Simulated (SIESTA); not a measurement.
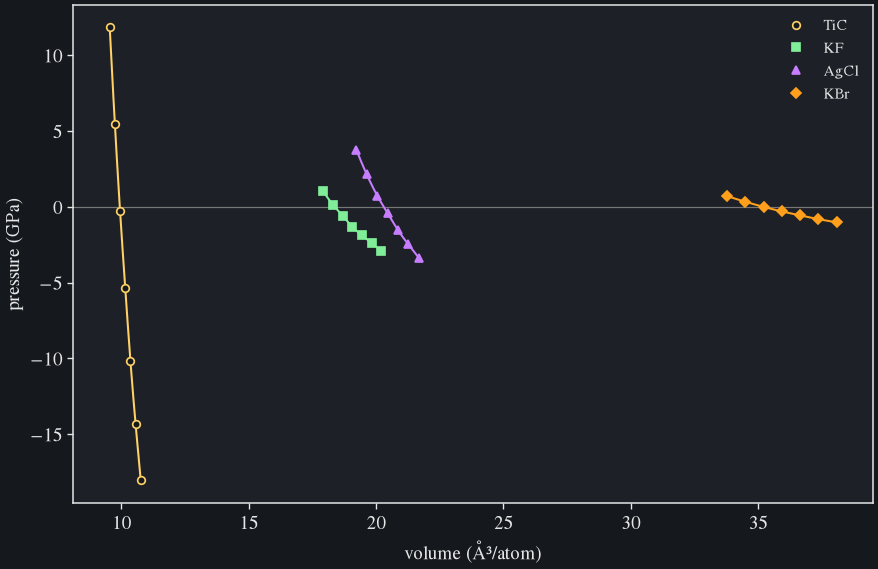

The picture above shows the pressure against volume, with one curve for each compound, for AgCl, KBr, KF and TiC (all in space group Fm-3m (No. 225)).

Calculation (SIESTA 5.4.2): DFT in numerical atomic orbitals with pseudopotentials, no spin polarisation; energies at scaled volumes of the given cell, shape and fractions fixed, counted from the fit's minimum, third-order Birch-Murnaghan fit. Level: PBEsol.

occupations Fermi–Dirac; smearing width 0.05 eV; potentials PseudoDojo 0.4 standard, converted to PSML, two zetas on semicore shells.

Settings that differ: TiC: k mesh 11×11×11; KF: k mesh 9×9×9; AgCl: k mesh 8×8×8; KBr: k mesh 7×7×7.

Order the curves by fitted equilibrium volume, smallest first.

Answer. TiC 9.944, KF 18.387, AgCl 20.292, KBr 35.214 Å³/atom.

Order the curves by fitted bulk modulus, smallest first.

Answer. KBr 15.4, KF 38.9, AgCl 60.7, TiC 268.2 GPa.

For TiC: what does the pressure do across the range?

Answer. It falls from 11.84 GPa at volume 9.55 Å³/atom to −18.05 GPa at 10.77 Å³/atom, and changes sign near 9.94 Å³/atom.

Caveats: mulliken charges mean little with such far-reaching orbitals; short basis over semicore shells (AgCl).

Time and hardware: 4 timed runs behind this (PBEsol equation of state; inputs of 2 atoms) took 3.5 to 6 min of wall time each, on one thread of various AMD EPYC, Arm Neoverse and Intel Xeon processors. The hosts were shared, so the times are rough.
